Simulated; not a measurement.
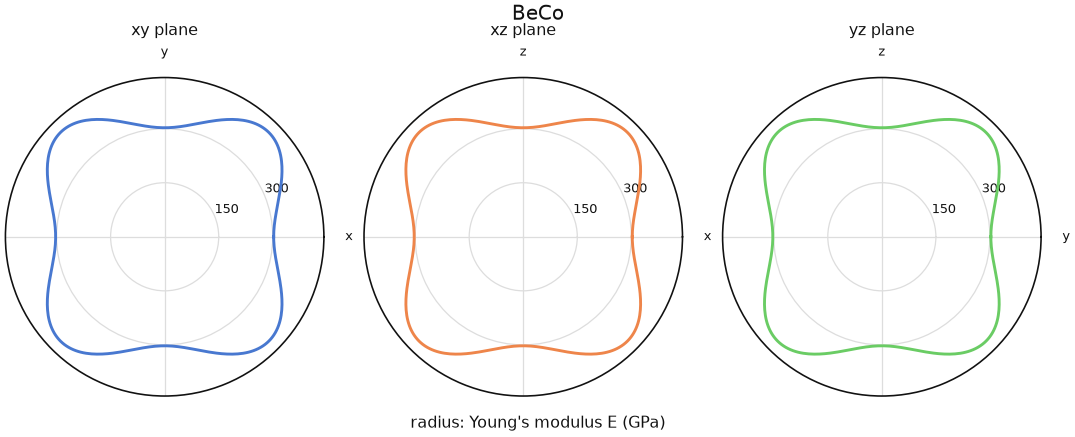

The plot gives the computed Young's modulus as a function of direction in the xy, xz and yz planes for BeCo, space group Pm-3m (No. 221).

The given structure:
```
CELL_PARAMETERS angstrom
2.51368 0.00000 0.00000
0.00000 2.51368 0.00000
0.00000 0.00000 2.51368
ATOMIC_POSITIONS crystal
Be 0.00000 0.00000 0.00000
Co 0.50000 0.50000 0.50000
```

Method: elastic stress-strain coefficients at zero temperature from small strains of the given cell, Voigt order xx yy zz yz xz xy, Cartesian axes of the cell vectors; plane waves with PAW datasets, Γ-centred k mesh. Level: PBEsol, collinear spin.

wave cutoff 420 eV; k mesh 16×16×16; occupations Gaussian; smearing width 0.2 eV; ions relaxed; strain amplitude 0.005.

This calculation gives: bulk modulus 272.4 GPa, shear modulus 155.7 GPa, least Young's modulus over all directions 302.6 GPa and largest 463.7 GPa.

Now the cell is expanded by 6.4 % in volume, to 8.45 Å³/atom. What happens?

The bulk modulus falls from 272.4 to 212.4 GPa (−22 %), the shear modulus falls from 155.7 to 130.7 GPa (−16 %), the least Young's modulus over all directions falls from 302.6 to 244.6 GPa (−19 %) and the largest falls from 463.7 to 390.5 GPa (−16 %). The shift of the bulk modulus amounts to a pressure derivative K′ = −d ln K/d ln V of 4.01.

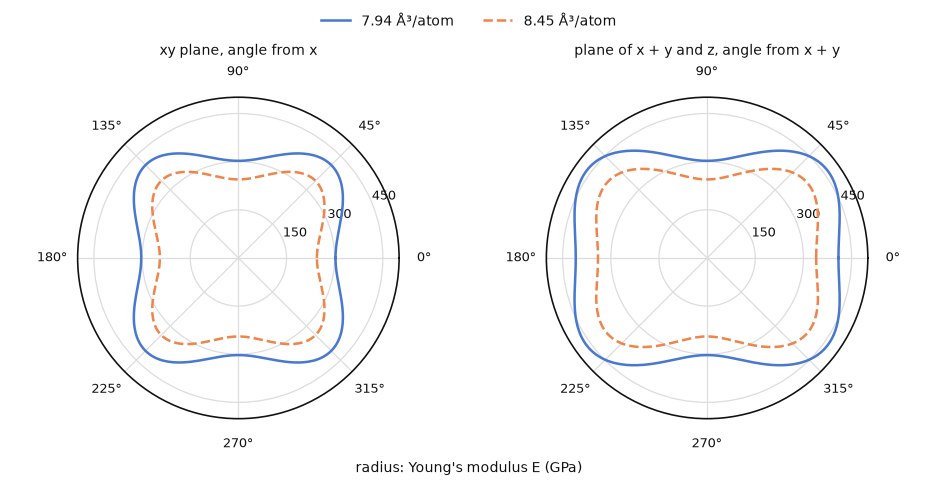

The two results together.

For both, limits of the calculation: metal sensitive to the k mesh.

Of two timed runs behind this (PBEsol elastic-constant; inputs of 2 atoms), the shorter took 3 min of wall time and the longer 4.3 min, on one thread of Arm Neoverse N1 or Arm Neoverse V1. Launch command: `dft run input.yaml --threads 1 --pin off --max-ram 3072MiB --backend cpu --events-out ev --progress --plain --runs-dir out`. The hosts were shared, so the times are rough. The program was a development build.
